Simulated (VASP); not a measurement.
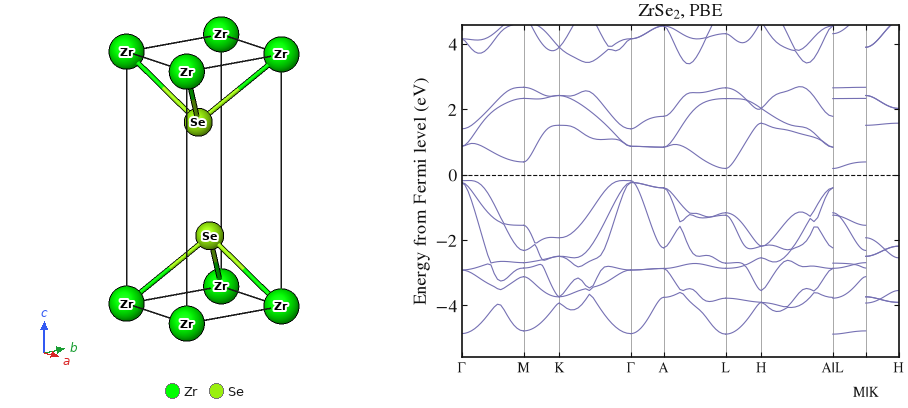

Band structure of CdI2-type ZrSe2, space group P-3m1, 3 atoms in the cell (a = 3.798 Å, c = 6.192 Å (hexagonal axes)), beside the structure. VASP; PBE, VASP PAW PBE potentials, release 64 (Zr_sv, Se), no spin polarisation, no spin-orbit coupling, 8×8×6 k mesh, 520 eV cutoff, Gaussian smearing of 0.02 eV. Energies are counted from the Fermi level.

A semiconductor. The gap along this path is 0.37 eV and indirect, from the valence-band top between K and Γ to the conduction-band bottom at L; the smallest direct gap is 1.05 eV, at Γ. At Γ the top valence band lies only 0.01 eV lower. The top valence band spans 2.1 eV and the lowest conduction band 1.4 eV. The direct gaps are 3.44 eV at K, 1.24 eV at A and 1.35 eV at L.

Spin-orbit coupling is left out, which matters for Se. LDA, GGA and most meta-GGA functionals understate gaps.

Time and hardware: the PBE band structure behind this (3 atoms in its input) took 2.7 min on one MPI rank of Intel Xeon Platinum 8488C (Sapphire Rapids). The command was `mpirun -np 1 vasp_std > vasp.out`. The host was shared with other jobs, which can slow a run.
